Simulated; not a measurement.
System: W, space group Im-3m (No. 229).

Starting cell:
```xyz
4
Lattice="-1.5918 1.5918 -1.5918 -1.5918 -1.5918 1.5918 0.0000 6.3671 6.3671" Properties=species:S:1:pos:R:3 pbc="T T T"
W     0.0000    5.5712    5.5712
W    -1.5918    0.7959    0.7959
W     0.0000    2.3877    2.3877
W    -1.5918    3.9794    3.9794
```

How it was computed, with an electronic-structure code: rigid slide of a crystal across a plane by tilting cell vector c, one fault a cell, unrelaxed, by plane-wave density functional theory with PAW datasets, free energies less that of the undisturbed cell; scalar-relativistic. Level: PBE, no spin polarisation.

wave cutoff 420 eV; k mesh 22×22×7; occupations Gaussian; smearing width 0.15 eV; k shift (0, 0, 0) (mesh steps); start relaxed; height of the cut 0 (fraction of cell vector c); slip vector (1, 0) (multiples of cell vectors a and b).

The points at slip 0.6 and 0.8 follow from computed ones by symmetry.

Describe the result: the fault energy and shear traction against slip. The slip takes the values 0.0, 0.1, 0.2, 0.3, 0.4, 0.6, 0.8.

The highest fault energy among the points, a lower bound to the barrier to rigid slip along this vector, is 1990 mJ/m² at slip 0.4; no local minimum, hence no metastable fault, shows among the points. The shear traction goes from 0.00 GPa at slip 0.0 to −25.90 GPa at 0.8, not monotonically, with a high of 25.90 GPa at 0.2.

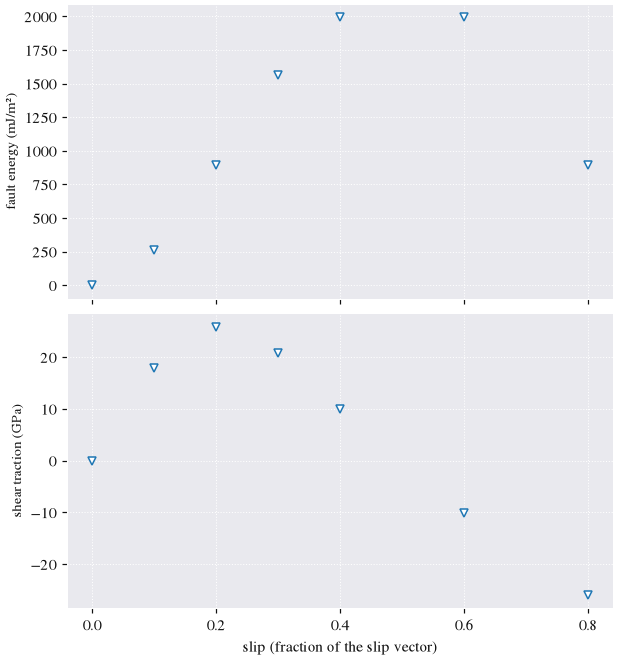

Timing: 5 of the runs behind this (PBE single point; inputs of 4 atoms) needed 24 to 82 s of wall time each (median 61 s), on 2 threads of AMD EPYC 7R32 (Zen 2). Launch command: `dft run input.yaml --threads 2 --pin off --max-ram 5120MiB --backend cpu --events-out ev --progress --plain --runs-dir out`. The hosts were shared, and the program was a development build.
